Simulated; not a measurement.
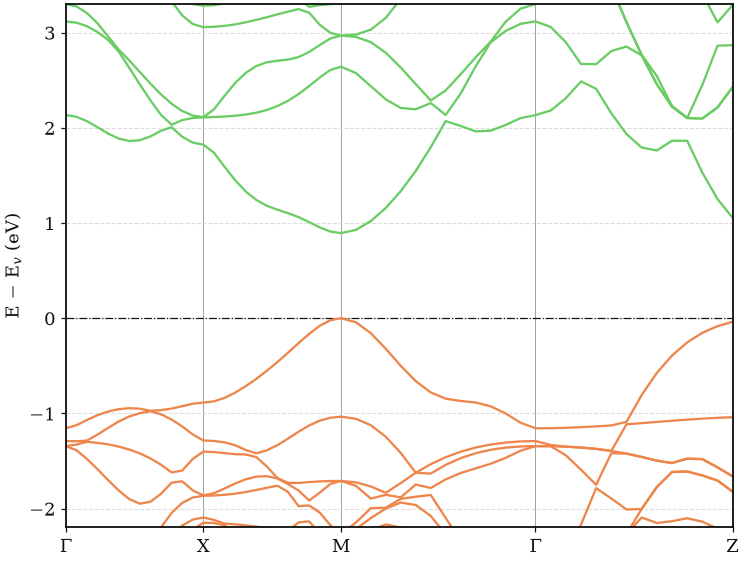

Band structure. Energies are counted from the top of the valence band.

The input:

```
crystal:
  lattice:
    - [-4.0129, 4.0129, 3.400316]
    - [4.0129, -4.0129, 3.400316]
    - [4.0129, 4.0129, -3.400316]
  atoms:
    - { symbol: In, position: [0.75, 0.25, 0.5] }
    - { symbol: In, position: [0.25, 0.75, 0.5] }
    - { symbol: Se, position: [0.674, 0.174, 0.848] }
    - { symbol: Se, position: [0.174, 0.326, 0.5] }
    - { symbol: Se, position: [0.326, 0.826, 0.152] }
    - { symbol: Se, position: [0.826, 0.674, 0.5] }
    - { symbol: Tl, position: [0.25, 0.25, 0.0] }
    - { symbol: Tl, position: [0.75, 0.75, 0.0] }
  symmetry: { tolerance: 0.0003 }
kpoints:
  mp_grid: { grid: [5, 5, 5], shift: [0, 0, 0] }
  band_path:
    path:
      - [0.0, 0.0, 0.0]
      - [0.0, 0.0, 0.5]
      - [-0.5, 0.5, 0.5]
      - [0.0, 0.0, 0.0]
      - [0.42949894, 0.42949894, -0.42949894]
    npoints: 13
magnetization:
  spin_polarized: false
scf:
  occupations: { method: gaussian, width: 0.0177 }
  lower_state_search: "off"
  max_iter: 200
hamiltonian:
  pseudopotentials: { kind: paw }
  xc: r2scan
basis:
  ecutwfc: 500
  fft_grid_basis: typed
output:
  forces: true
  stress: true
  eigenvalues: true
  bader: true
  populations: true
  elf: true
  write_potential: true
  volumetric_format: npy
  dos:
    e_range: [-12, 8]
    de: 0.05
    projected: { site_lists: { In: [In], Se: [Se], Tl: [Tl] } }
checkpoint:
  read: saved_state
```

Question: Read off the fundamental gap and say whether it is direct.

Answer: A semiconductor. The gap along this path is 0.89 eV and direct: both edges lie at M.

Question: How many bands meet at the valence-band top?

Answer: The top valence level at M is a single band, not degenerate (spin aside).

Question: What are the direct gaps at X, M and Γ?

Answer: The direct gaps are 2.71 eV at X, 0.89 eV at M and 3.29 eV at Γ.

Question: How much do the top valence band and the lowest conduction band disperse along the path?

Answer: The top valence band spans 1.2 eV and the lowest conduction band 1.6 eV.

Spin-orbit coupling is left out, which matters for Tl.

The run behind this (8 atoms in its input) needed 83 s on one thread (processor not recorded). The program was a development build.
